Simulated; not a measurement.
Fe₂As

```
CELL_PARAMETERS angstrom
3.62700 0.00000 0.00000
0.00000 3.62700 0.00000
0.00000 0.00000 11.94600
ATOMIC_POSITIONS crystal
Fe 0.00000 0.00000 0.00000
Fe 0.00000 0.00000 0.50000
Fe 0.50000 0.50000 0.00000
Fe 0.50000 0.50000 0.50000
Fe 0.00000 0.50000 0.16500
Fe 0.00000 0.50000 0.66500
Fe 0.50000 0.00000 0.33500
Fe 0.50000 0.00000 0.83500
As 0.00000 0.50000 0.36750
As 0.00000 0.50000 0.86750
As 0.50000 0.00000 0.13250
As 0.50000 0.00000 0.63250
```

Space group P4/nmm; computed pressure about −11 GPa in this cell; spin-polarised.

Computed with DFT PBEsol, scalar-relativistic, plane waves, PAW.

Question: What will maps of the valence pseudo-density, electron localisation function and spin density show?

Answer: Fe–As (2.41 Å): ρ at the midpoint is about 0.46 e/Å³; the ELF is about 0.40 at the midpoint.
The largest spin moments sit on Fe: +2.2 μB (×2), +1.3 μB (×2), −1.3 μB (×2) and −2.2 μB (×2) in one cell of 12 atoms: antiferromagnetic in this solution, which needn't be the ground state, with nearest magnetic neighbours parallel and the sign changing further off. The cell of the calculation (12 atoms) carries 0.0 μB of net spin moment.

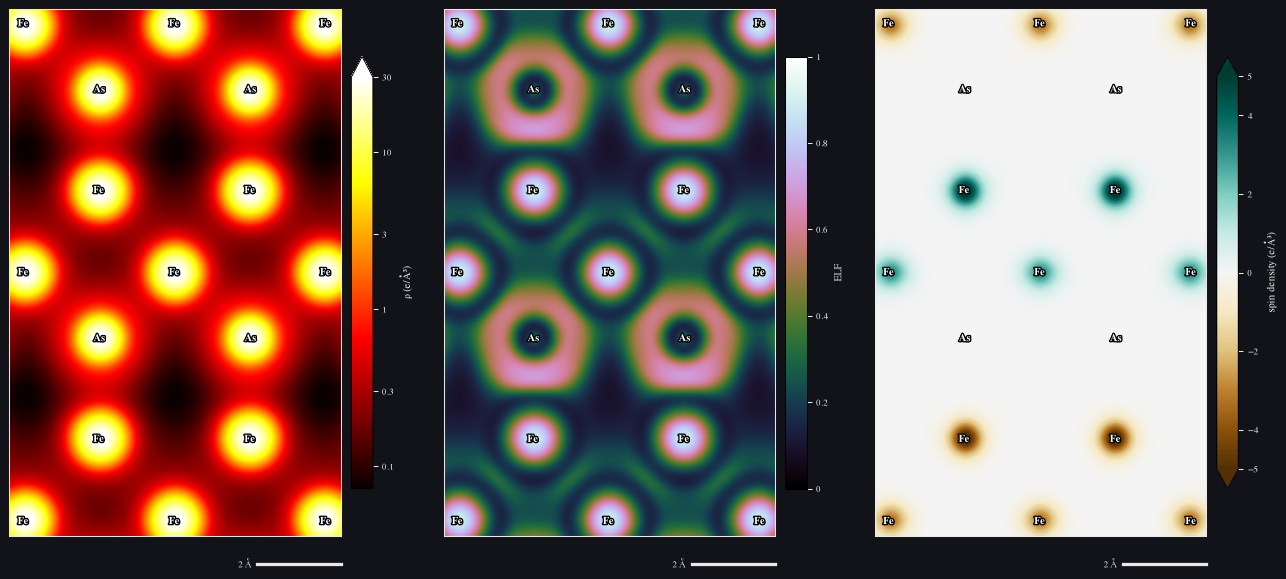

Computed valence pseudo-density, electron localisation function and spin density on the (010) plane of the conventional cell, in this order. 

Core electrons are frozen (PAW), and the valence fields are smoothed inside the atomic spheres.

Timing: the PBEsol single point behind this (12 atoms in its input) needed 2.1 min (wall time) on 2 threads of Intel Xeon 6975P-C (Granite Rapids), with a peak memory of 2.6 GiB. Command: `dft run input.yaml --threads 2 --pin off --max-ram 6144MiB --backend cpu --events-out ev --progress --plain --runs-dir out`. The host was shared with other jobs. The program was a development build.
